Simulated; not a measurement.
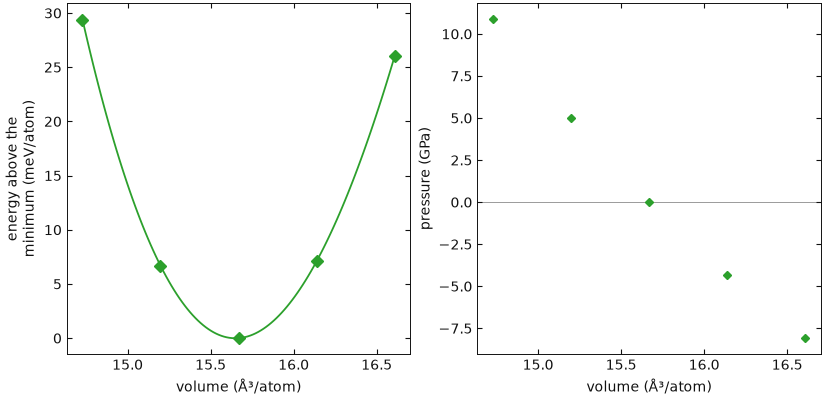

Calculation: third-order Birch-Murnaghan fit to density functional energies at scaled volumes of the given relaxed cell, shape and atoms relaxed at each volume (as far as symmetry leaves them free); energies count from the fitted minimum; plane waves with PAW datasets, Γ-centred k mesh. Level: PBEsol, no spin polarisation.

- wave cutoff: 420 eV
- k mesh: 8×8×8
- occupations: Gaussian
- smearing width: 0.1 eV

The given structure:
```xyz
6
Lattice="0.0000 3.6089 3.6089 3.6089 0.0000 3.6089 3.6089 3.6089 0.0000" Properties=species:S:1:pos:R:3 pbc="T T T"
Hf    0.0000    0.0000    0.0000
Hf    1.8045    1.8045    1.8045
V     4.5112    4.5112    4.5112
V     4.5112    2.7067    2.7067
V     2.7067    2.7067    4.5112
V     2.7067    4.5112    2.7067
```

**Figure.** Energy above the minimum and pressure against volume for HfV₂, space group Fd-3m (No. 227).

A third-order Birch–Murnaghan fit gives V0 = 15.65 Å³/atom, B0 = 157 GPa and B′ = 4.1. The energy above the minimum is 29.4 meV/atom at volume 14.728 Å³/atom and 26.0 meV/atom at 16.608 Å³/atom; the lowest computed point is at volume 15.668 Å³/atom (0.0 meV/atom), and no other minimum shows among the points. The pressure falls from 10.87 GPa at volume 14.728 Å³/atom to −8.09 GPa at 16.608 Å³/atom, and changes sign near 15.67 Å³/atom. The solid is metallic at every point.

Keep in mind: no spin polarisation, a magnetic state may lie lower.

One of the inputs:
```
crystal:
  lattice:
    - [0.0, 3.6446714393, 3.6446714393]
    - [3.6446714393, 0.0, 3.6446714393]
    - [3.6446714393, 3.6446714393, 0.0]
  atoms:
    - { symbol: Hf, position: [0.0, 0.0, 0.0] }
    - { symbol: Hf, position: [0.25, 0.25, 0.25] }
    - { symbol: V, position: [0.625, 0.625, 0.625] }
    - { symbol: V, position: [0.125, 0.625, 0.625] }
    - { symbol: V, position: [0.625, 0.625, 0.125] }
    - { symbol: V, position: [0.625, 0.125, 0.625] }
basis:
  ecutwfc: 420
kpoints:
  mp_grid: { grid: [8, 8, 8] }
hamiltonian:
  xc: pbesol
scf:
  occupations: { method: gaussian, width: 0.1 }
output:
  forces: true
  stress: true
  eigenvalues: true
```

Launched with:
```bash
dft run input.yaml --threads 2 --pin off --max-ram 5120MiB --backend cpu --events-out ev --progress --plain --runs-dir out
```
